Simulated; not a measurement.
**Run report: Cu, geometry relaxation (part 1 of 3)**

The run: geometry relaxation of Cu (slab, 16 atoms in the cell). Method and program: DFT PBE+D3(BJ), scalar-relativistic, plane waves, PAW, no spin polarisation.

The structure derives from an entry of the Crystallography Open Database. The input holds or restrains some coordinates. It belongs to a series of runs on one base structure; here: clean slab, lower half held.

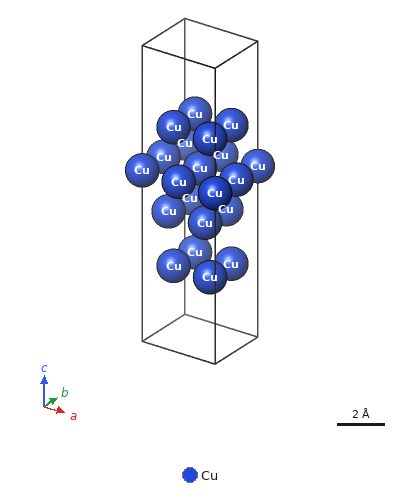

Figure 1. The starting structure (spheres-only view of the cell of the calculation, with the vacuum cut short, seen slightly off an axis). An atom can appear more than once, as a periodic image.

### Input file
```yaml
crystal:
  lattice:
    - [5.0393684365, 0.0, 0.0]
    - [-2.5196842183, 4.3642210851, 0.0]
    - [0.0, 0.0, 23.1719406477]
  atoms:
    - { symbol: Cu, position: [0.3333333333, 0.1666666667, 0.3668229662] }
    - { symbol: Cu, position: [0.3333333333, 0.6666666667, 0.3668229662] }
    - { symbol: Cu, position: [0.8333333333, 0.1666666667, 0.3668229662] }
    - { symbol: Cu, position: [0.8333333333, 0.6666666667, 0.3668229662] }
    - { symbol: Cu, position: [0.6666666667, 0.3333333333, 0.4556076554] }
    - { symbol: Cu, position: [0.6666666667, 0.8333333333, 0.4556076554] }
    - { symbol: Cu, position: [0.1666666667, 0.3333333333, 0.4556076554] }
    - { symbol: Cu, position: [0.1666666667, 0.8333333333, 0.4556076554] }
    - { symbol: Cu, position: [0.0, 0.5, 0.5443923446] }
    - { symbol: Cu, position: [0.0, 0.0, 0.5443923446] }
    - { symbol: Cu, position: [0.5, 0.5, 0.5443923446] }
    - { symbol: Cu, position: [0.5, 0.0, 0.5443923446] }
    - { symbol: Cu, position: [0.3333333333, 0.6666666667, 0.6331770338] }
    - { symbol: Cu, position: [0.3333333333, 0.1666666667, 0.6331770338] }
    - { symbol: Cu, position: [0.8333333333, 0.6666666667, 0.6331770338] }
    - { symbol: Cu, position: [0.8333333333, 0.1666666667, 0.6331770338] }
basis:
  ecutwfc: 420
kpoints:
  mp_grid: { grid: [6, 6, 1] }
hamiltonian:
  xc: pbe
  dispersion: d3bj
scf:
  occupations: { method: gaussian, width: 0.1 }
output:
  forces: true
  eigenvalues: true
  write_density: true
  write_potential: true
  elf: true
  volumetric_format: npy
relax:
  adjacent_minimum: "off"
  f_tol: 0.03
  max_steps: 70
  constraints: [{ sites: [0, 1, 2, 3, 4, 5, 6, 7] }]
efield:
  axis: 3
  dipole_correction: true
  ramp_width: 0.04
```

Command:
```bash
dft run input.yaml --threads 4 --pin off --max-ram 10240MiB --backend cpu --events-out ev --progress --plain --runs-dir out
```

### What the program printed
```
Engine: dft, x86_64-unknown-linux-gnu
Pseudopotentials: kind: paw
Pseudopotential: Cu, paw, valence charge 19, recommended cutoff 420 eV (normal), Cu.paw
Functional definition: PBE
  parameter kappa = 0.804
  parameter beta = 0.06672455060314922
  exchange = pbe_x(kappa = kappa, mu = beta*pi^2/3)
  correlation = pbe_c(beta = beta)
Crystal: 16 atoms, lattice volume = 509.619 Å³
Basis set: ecut = 420 eV, 10067 PW (Γ), exchange–correlation on 72×72×320 points (8 copies of the dense FFT grid, shifted against one another)
Bands: 183, of which v1, the nominal top of the filled ones, is band 152 counted from 1 (151 counted from 0)
Symmetry: 24 space group operations
k-points: 7 of 36 (time reversal used)
Non-local potential: Cu, projectors of the file, l = 0: 3, l = 1: 2, l = 2: 3, l = 3: 1
PAW form: soft (Blöchl's): semilocal exchange-correlation on the pseudo side does not see the compensation charge
PAW one-centre angular grid: Cu, 590 points (default); XC on 64 Gauss nodes
Initial density: superposition of atomic densities (neutral atoms: chi_scale 0, normalization atom), corrected by the library's trained network
Initial wavefunctions: pseudopotential atomic-orbital guess
Functional: x = pbe(κ = 0.804, μ = 0.2195149727645171), c = pbe(β = 0.06672455060314922)
SCF iter   1: F=—  HF=-106006.143926 eV  |F-HF|=—  |Δ(HF+E_count)|=         —  Δρ=1.55e-3  dr2=5.25e-2  ethr=1.77e-3  p=-0.000 e·Å  D=-4.89e-14 V/Å  ΔV_dip=0.00 eV  dr2_dipole=3.03e-9  V_vac-E_F(+/−)=4.73/4.73 eV  ⟨swp⟩=6.4  Hψ=5033  notcnv=0  defer=94
efield: sawtooth ramp at fractional position 0.9800 (placed from the atoms, in the widest stretch of the axis that holds none; the zero of the levels goes with the place), width 0.0400; the density the first Hamiltonian is built on has a dipole p = -0.000 e·Å; the dipole correction subtracts the counter field D = -4.89e-14 V/Å, which shifts the + side's vacuum level by +0.00 eV against the − side's; the planar-averaged density in the ramp window peaks in size at 4.1e-5 e/Å³
preconditioner: auto → LDOS  [insulator: Δε(μ)=0.285 eV  Ē_g=8.501 eV  σ=0.100 eV  W_gap=0.60  n_scr=114 (ndim 8)  ℏωp=21.8 eV  f_vac=0.602  D(μ)=7.49/eV (n_scr^D=42)  ε∞_Penn≈7.6  β→1.0]
SCF iter   2: F=—  HF=-106006.172662 eV  |F-HF|=—  |Δ(HF+E_count)|=   2.87e-2  Δρ=2.30e-3  dr2=4.94e-2  ethr=1.73e-5  p=-0.000 e·Å  D=-1.01e-6 V/Å  ΔV_dip=0.00 eV  dr2_dipole=2.56e-9  V_vac-E_F(+/−)=4.87/4.87 eV  ⟨swp⟩=3.0  Hψ=3065  notcnv=0  defer=138
SCF iter   3: F=—  HF=-106006.163574 eV  |F-HF|=—  |Δ(HF+E_count)|=   9.09e-3  Δρ=6.48e-4  dr2=1.19e-3  ethr=1.62e-5  p=-0.000 e·Å  D=-4.05e-6 V/Å  ΔV_dip=0.00 eV  dr2_dipole=3.78e-9  V_vac-E_F(+/−)=4.82/4.82 eV  ⟨swp⟩=2.0  Hψ=1733  notcnv=0  defer=138
SCF iter   4: F=—  HF=-106006.163209 eV  |F-HF|=—  |Δ(HF+E_count)|=   3.65e-4  Δρ=5.32e-4  dr2=1.41e-3  ethr=3.91e-7  p=0.000 e·Å  D=2.46e-7 V/Å  ΔV_dip=-0.00 eV  dr2_dipole=1.45e-10  V_vac-E_F(+/−)=4.82/4.82 eV  ⟨swp⟩=3.0  Hψ=2768  notcnv=0  defer=138
SCF iter   5: F=—  HF=-106006.163193 eV  |F-HF|=—  |Δ(HF+E_count)|=   1.65e-5  Δρ=2.68e-4  dr2=3.59e-4  ethr=3.91e-7  p=-0.000 e·Å  D=-4.65e-7 V/Å  ΔV_dip=0.00 eV  dr2_dipole=7.97e-10  V_vac-E_F(+/−)=4.82/4.82 eV  ⟨swp⟩=2.0  Hψ=1468  notcnv=0  defer=138
SCF iter   6: F=—  HF=-106006.163197 eV  |F-HF|=—  |Δ(HF+E_count)|=   3.87e-6  Δρ=9.02e-5  dr2=4.49e-5  ethr=1.18e-7  p=0.000 e·Å  D=1.01e-6 V/Å  ΔV_dip=-0.00 eV  dr2_dipole=1.97e-10  V_vac-E_F(+/−)=4.83/4.83 eV  ⟨swp⟩=2.0  Hψ=1547  notcnv=0  defer=138
SCF iter   7: F=-106006.163194 eV  HF=-106006.163197 eV  |F-HF|=2.54e-6  |Δ(HF+E_count)|=   2.63e-7  Δρ=5.19e-5  dr2=8.50e-6  ethr=7.40e-9  p=-0.000 e·Å  D=-2.62e-7 V/Å  ΔV_dip=0.00 eV  dr2_dipole=4.20e-11  V_vac-E_F(+/−)=4.83/4.83 eV  ⟨swp⟩=24.1  Hψ=15145  notcnv=0
SCF 1 converged in 7 iterations: F = -106006.163194 eV  dr2 = 8.50e-6
  greatest PAW one-centre occupation: 1.000 electrons in one spin orbital (limit 2), on the Cu atom at site 3 (counted from 0), in its partial waves of l = 0
relax step   1: F+E_penalty+E_count = -106006.16319444 eV  Δ(F+E_penalty+E_count) = +0.000e0 eV  max|allowed force component| = 8.038e-2 eV/Å  Δτ_max = 0.0000 Å  (7 SCF iters, dr2 threshold 2.25e-5 eV, accepted)
Initial density: handed on by an earlier stage of this run
Initial wavefunctions: those handed on with the density
iter 1 solved again at ethr=1.40e-7 eV; its pass at ethr=3.10e-3 eV (dr2=4.26e-4 eV) is discarded
SCF iter   1: F=—  HF=-106006.164625 eV  |F-HF|=—  |Δ(HF+E_count)|=         —  Δρ=3.90e-4  dr2=4.23e-4  ethr=1.40e-7  p=-0.000 e·Å  D=-6.07e-7 V/Å  ΔV_dip=0.00 eV  dr2_dipole=3.94e-6  V_vac-E_F(+/−)=4.83/4.83 eV  ⟨swp⟩=3.0  Hψ=3988  notcnv=0  defer=128
efield: sawtooth ramp at fractional position 0.9800 (handed on by an earlier solve), width 0.0400; the density the first Hamiltonian is built on has a dipole p = -0.000 e·Å; the dipole correction subtracts the counter field D = -6.07e-7 V/Å, which shifts the + side's vacuum level by +0.00 eV against the − side's; the planar-averaged density in the ramp window peaks in size at 2.4e-5 e/Å³
preconditioner: auto → LDOS  [insulator: Δε(μ)=0.307 eV  Ē_g=8.590 eV  σ=0.100 eV  W_gap=0.56  n_scr=114 (ndim 8)  ℏωp=21.8 eV  f_vac=0.602  D(μ)=7.26/eV (n_scr^D=40)  ε∞_Penn≈7.5  β→1.0]
SCF iter   2: F=—  HF=-106006.164463 eV  |F-HF|=—  |Δ(HF+E_count)|=   1.62e-4  Δρ=1.41e-4  dr2=1.81e-4  ethr=1.39e-7  p=-0.001 e·Å  D=-2.18e-4 V/Å  ΔV_dip=0.01 eV  dr2_dipole=4.24e-5  V_vac-E_F(+/−)=4.84/4.83 eV  ⟨swp⟩=2.0  Hψ=2080  notcnv=0  defer=128
SCF iter   3: F=—  HF=-106006.164431 eV  |F-HF|=—  |Δ(HF+E_count)|=   3.22e-5  Δρ=1.73e-4  dr2=9.01e-5  ethr=5.96e-8  p=0.000 e·Å  D=7.26e-5 V/Å  ΔV_dip=-0.00 eV  dr2_dipole=4.34e-6  V_vac-E_F(+/−)=4.83/4.84 eV  ⟨swp⟩=2.0  Hψ=1880  notcnv=0  defer=128
SCF iter   4: F=—  HF=-106006.164255 eV  |F-HF|=—  |Δ(HF+E_count)|=   1.76e-4  Δρ=3.12e-5  dr2=4.23e-6  ethr=2.96e-8  p=-0.000 e·Å  D=-3.10e-5 V/Å  ΔV_dip=0.00 eV  dr2_dipole=2.94e-7  V_vac-E_F(+/−)=4.83/4.83 eV  ⟨swp⟩=2.1  Hψ=1869  notcnv=0  defer=128
SCF iter   5: F=—  HF=-106006.164256 eV  |F-HF|=—  |Δ(HF+E_count)|=   8.41e-7  Δρ=8.81e-6  dr2=2.55e-7  ethr=1.39e-9  p=-0.000 e·Å  D=-3.97e-5 V/Å  ΔV_dip=0.00 eV  dr2_dipole=8.21e-9  V_vac-E_F(+/−)=4.84/4.83 eV  ⟨swp⟩=3.0  Hψ=2088  notcnv=0  defer=128
SCF iter   6: F=-106006.164257 eV  HF=-106006.164257 eV  |F-HF|=2.70e-7  |Δ(HF+E_count)|=   6.07e-7  Δρ=3.34e-6  dr2=6.90e-8  ethr=3.29e-11  p=-0.000 e·Å  D=-4.01e-5 V/Å  ΔV_dip=0.00 eV  dr2_dipole=1.05e-9  V_vac-E_F(+/−)=4.84/4.83 eV  ⟨swp⟩=16.7  Hψ=10454  notcnv=0
SCF 2 converged in 6 iterations: F = -106006.164257 eV  dr2 = 6.90e-8
  greatest PAW one-centre occupation: 1.000 electrons in one spin orbital (limit 2), on the Cu atom at site 15 (counted from 0), in its partial waves of l = 0
relax step   2: F+E_penalty+E_count = -106006.16425718 eV  Δ(F+E_penalty+E_count) = -1.063e-3 eV  max|allowed force component| = 4.829e-2 eV/Å  Δτ_max = 0.0049 Å  (6 SCF iters, accepted)
SCF iter   1: F=—  HF=-106006.165423 eV  |F-HF|=—  |Δ(HF+E_count)|=         —  Δρ=5.56e-4  dr2=8.81e-4  ethr=2.82e-6  p=-0.000 e·Å  D=-4.06e-5 V/Å  ΔV_dip=0.00 eV  dr2_dipole=1.10e-5  V_vac-E_F(+/−)=4.84/4.84 eV  ⟨swp⟩=3.0  Hψ=2643  notcnv=0  defer=154
efield: sawtooth ramp at fractional position 0.9800 (handed on by an earlier solve), width 0.0400; the density the first Hamiltonian is built on has a dipole p = -0.000 e·Å; the dipole correction subtracts the counter field D = -4.06e-5 V/Å, which shifts the + side's vacuum level by +0.00 eV against the − side's; the planar-averaged density in the ramp window peaks in size at 2.3e-5 e/Å³
preconditioner: auto → LDOS  [insulator: Δε(μ)=0.308 eV  Ē_g=8.591 eV  σ=0.100 eV  W_gap=0.54  n_scr=114 (ndim 8)  ℏωp=21.8 eV  f_vac=0.602  D(μ)=7.22/eV (n_scr^D=40)  ε∞_Penn≈7.5  β→1.0]
SCF iter   2: F=—  HF=-106006.165049 eV  |F-HF|=—  |Δ(HF+E_count)|=   3.73e-4  Δρ=2.05e-4  dr2=3.78e-4  ethr=2.90e-7  p=-0.001 e·Å  D=-3.29e-4 V/Å  ΔV_dip=0.01 eV  dr2_dipole=6.75e-5  V_vac-E_F(+/−)=4.84/4.83 eV  ⟨swp⟩=2.0  Hψ=2497  notcnv=0  defer=155
SCF iter   3: F=—  HF=-106006.165045 eV  |F-HF|=—  |Δ(HF+E_count)|=   3.95e-6  Δρ=2.50e-4  dr2=1.94e-4  ethr=1.24e-7  p=0.000 e·Å  D=3.56e-5 V/Å  ΔV_dip=-0.00 eV  dr2_dipole=7.66e-6  V_vac-E_F(+/−)=4.83/4.83 eV  ⟨swp⟩=2.1  Hψ=1870  notcnv=0  defer=155
SCF iter   4: F=—  HF=-106006.165021 eV  |F-HF|=—  |Δ(HF+E_count)|=   2.44e-5  Δρ=3.90e-5  dr2=7.28e-6  ethr=6.37e-8  p=-0.000 e·Å  D=-8.69e-5 V/Å  ΔV_dip=0.00 eV  dr2_dipole=9.23e-7  V_vac-E_F(+/−)=4.84/4.83 eV  ⟨swp⟩=2.3  Hψ=1880  notcnv=0  defer=155
SCF iter   5: F=—  HF=-106006.164833 eV  |F-HF|=—  |Δ(HF+E_count)|=   1.87e-4  Δρ=1.19e-5  dr2=5.13e-7  ethr=2.40e-9  p=-0.000 e·Å  D=-1.05e-4 V/Å  ΔV_dip=0.00 eV  dr2_dipole=4.48e-8  V_vac-E_F(+/−)=4.84/4.83 eV  ⟨swp⟩=3.0  Hψ=2169  notcnv=0  defer=155
SCF iter   6: F=—  HF=-106006.164834 eV  |F-HF|=—  |Δ(HF+E_count)|=   9.11e-7  Δρ=5.72e-6  dr2=2.16e-7  ethr=3.29e-11  p=-0.000 e·Å  D=-1.07e-4 V/Å  ΔV_dip=0.00 eV  dr2_dipole=1.60e-10  V_vac-E_F(+/−)=4.84/4.83 eV  ⟨swp⟩=17.1  Hψ=10720  notcnv=0
SCF iter   7: F=-106006.164835 eV  HF=-106006.164835 eV  |F-HF|=1.76e-7  |Δ(HF+E_count)|=   3.84e-7  Δρ=2.45e-6  dr2=9.53e-8  ethr=3.29e-11  p=-0.000 e·Å  D=-1.11e-4 V/Å  ΔV_dip=0.00 eV  dr2_dipole=6.19e-9  V_vac-E_F(+/−)=4.84/4.83 eV  ⟨swp⟩=12.9  Hψ=9106  notcnv=0
SCF 3 converged in 7 iterations: F = -106006.164835 eV  dr2 = 9.53e-8
relax step   3: F+E_penalty+E_count = -106006.16483495 eV  Δ(F+E_penalty+E_count) = -5.778e-4 eV  max|allowed force component| = 4.989e-4 eV/Å  Δτ_max = 0.0072 Å  (7 SCF iters, accepted)
```

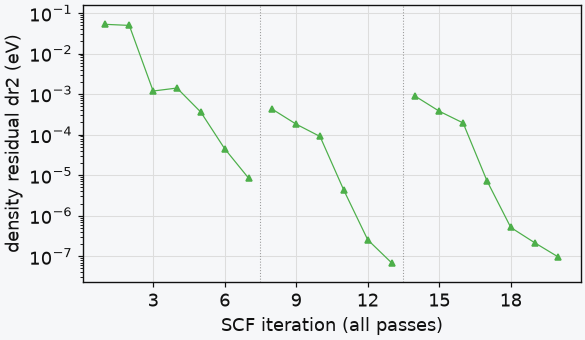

Figure 2. Convergence of the self-consistent field: density residual dr2 against the SCF iteration. The dotted lines part the SCF passes of the relaxation: geometry steps, rejected trials and re-solves on a re-selected basis. The passes take 7, 6 and 7 iterations.

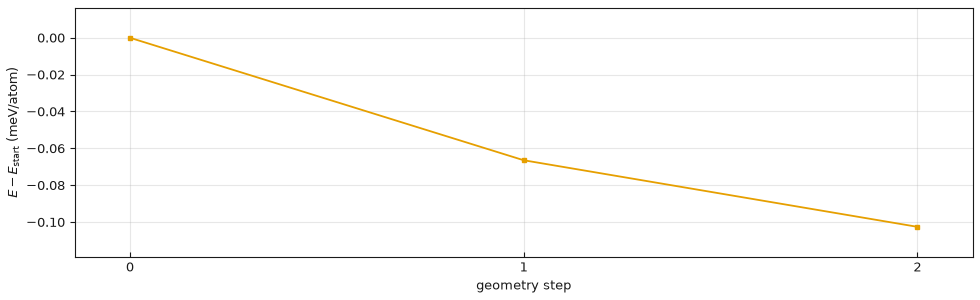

Figure 3. Progress of the restrained relaxation, step by step (the first geometry is step 0 here and step 1 in the log). The energy falls by 0.1 meV per atom in 2 geometry steps. The largest force component left free by the constraints goes from 0.08 to 0.0005 eV/Å. The largest moves, 0.012 Å, are those of Cu9, Cu10, Cu11 and Cu12. The cell stays as it was. Distances before and after: Cu5–Cu11 2.520 → 2.510 Å. (Atoms are counted from 1 in the order of the input.)

```
WARN: The output density's exchange-correlation potential varies sharply where the density is thin. Do not read a vacuum level from v_tot or v_xc, or from such a field of the output density. On a cell that repeats whose density bears no net charge and no dipole along the vacuum's axis use v_es (v_loc + v_h of the components); under efield.dipole_correction with no amplitude use v_es + v_field, which holds any external_charges[].barrier, or the levels of the report's work_function block, which leave it out; under a non-zero efield.amplitude the vacuum is tilted and has no level; on a cell that repeats and bears such a dipole with no correction it is tilted too, and efield.dipole_correction with no amplitude gives each side of its ramp a level where efield: is served; in a cell that repeats whose density bears a net charge (total_charge, or a fill off its count) it is curved and has none; of a slab under crystal.periodic whose density bears no net charge use v_es, which has a level on each side, short of where the two are joined; of another it falls or rises all the way out and has none; of a slab beside external_charges read slab_vacuum_level instead, which it has where they leave it neutral. The grid or the basis barely resolves most such structure, and the values can differ between equally converged runs; as a rule a tighter scf.convergence.dr2_threshold does not remove it. Where the density itself ripples (under the LDA too) a higher basis.ecutwfc lessens it. The files hold the spikes' plane waves up to the density's cutoff. Files: v_tot_of_output_density and the like, and their columns of v_z.tsv (output.write_potential); v_xc_of_output_density and the like, and their columns of v_comp_z.tsv (output.write_potential_components). Measured: with its Gaussian average of σ = 0.25 Å subtracted twice, the exchange-correlation potential is over 0.1 eV at 40 of the grid points where the equally averaged density (valence and model cores) is under 1e-3 e/Å³, and 0.146 eV at the most among them, at an averaged density of 8.2e-9 e/Å³. The input density's (outcome.potential() and, of a run that writes arrays, v_tot and v_xc) is over 0.1 eV, so measured, at 1788 points of its own thin density, 0.188 eV at the most. See output.write_potential in the manual, Limitations
SCF converged after 7 iterations
Free energy (F): -106006.164835 eV
Harris-Foulkes:  -106006.164835 eV  (|F-HF|=1.76e-7)
Internal energy: -106006.128707 eV  (E = F + TS)
E sigma→0 (E₀):  -106006.146771 eV
Entropy (-TS):   -0.036128 eV (-2.258 meV/atom)
Fermi energy:    3.202993 eV
Dipole field:    D = -0.000045 V/Å  (p = -0.000125 e·Å, saw-weighted, corrected)
Work function:   Φ+ = 4.8352 eV   Φ− = 4.8342 eV
Levels:          The Fermi level and band energies are counted from a zero that moves with the ramp; work functions are not
--- Per-component energies (eV) ---
  E_band       = -9841.843880
  E_kinetic    = 4801.695448
  E_local      = -691888.193508  (includes V_loc(G=0)·N_el)
  E_nonlocal   = 6246.729920
  E_hartree    = 340043.292003
  E_xc         = -1429.256376
  E_vxc        = -1843.926565  (∫ρ·V_xc dr)
  E_paw        = -26614.327008  (= ΣΔE_a)
  E_vpaw       = -7244.639294  (= ΣTr[D̂ρ^β])
  E_aug_tail   = 0.003991  (compensation charges beyond the density's cutoff)
  E_efield     = 0.000000  (sawtooth field / dipole correction)
  E_vefield    = -0.000063  (∫n·V_field dr)
  E_ewald      = 262841.069927
  E_disp       = -7.143106  (pairwise vdW)
  E_smearing   = -0.036128  (= −TS)
  E_closure    = 0.000000  (closes the sum)
  Σ components = -106006.164835   (vs F -106006.164835, Δ=0.00e0)
--- Forces (eV/Å), atoms counted from 1 ---
  atom   1  Cu     0.00000000    -0.00000000    -0.02407059
  atom   2  Cu     0.00000000    -0.00000000    -0.02407059
  atom   3  Cu     0.00000000    -0.00000000    -0.02407059
  atom   4  Cu     0.00000000    -0.00000000    -0.02407059
  atom   5  Cu    -0.00000000    -0.00000000     0.02335387
  atom   6  Cu    -0.00000000    -0.00000000     0.02335387
  atom   7  Cu    -0.00000000    -0.00000000     0.02335387
  atom   8  Cu    -0.00000000    -0.00000000     0.02335387
  atom   9  Cu     0.00000000     0.00000000     0.00027437
  atom  10  Cu     0.00000000     0.00000000     0.00027437
  atom  11  Cu     0.00000000     0.00000000     0.00027437
  atom  12  Cu     0.00000000     0.00000000     0.00027437
  atom  13  Cu     0.00000000     0.00000000     0.00049890
  atom  14  Cu    -0.00000000     0.00000000     0.00049890
  atom  15  Cu     0.00000000     0.00000000     0.00049890
  atom  16  Cu     0.00000000     0.00000000     0.00049890
  max |Σ_I F_I| component: 2.26e-4 eV/Å
--- Band table (eV; the first three rows and the last of 7) ---
```

A run of the PBE+D3(BJ) relaxation behind this (16 atoms in its input) needed 54 s (wall time) on 4 threads of Intel Xeon Platinum 8488C (Sapphire Rapids), with a peak memory of 2.1 GiB. The host was shared, so the time is rough. The program was a development build.
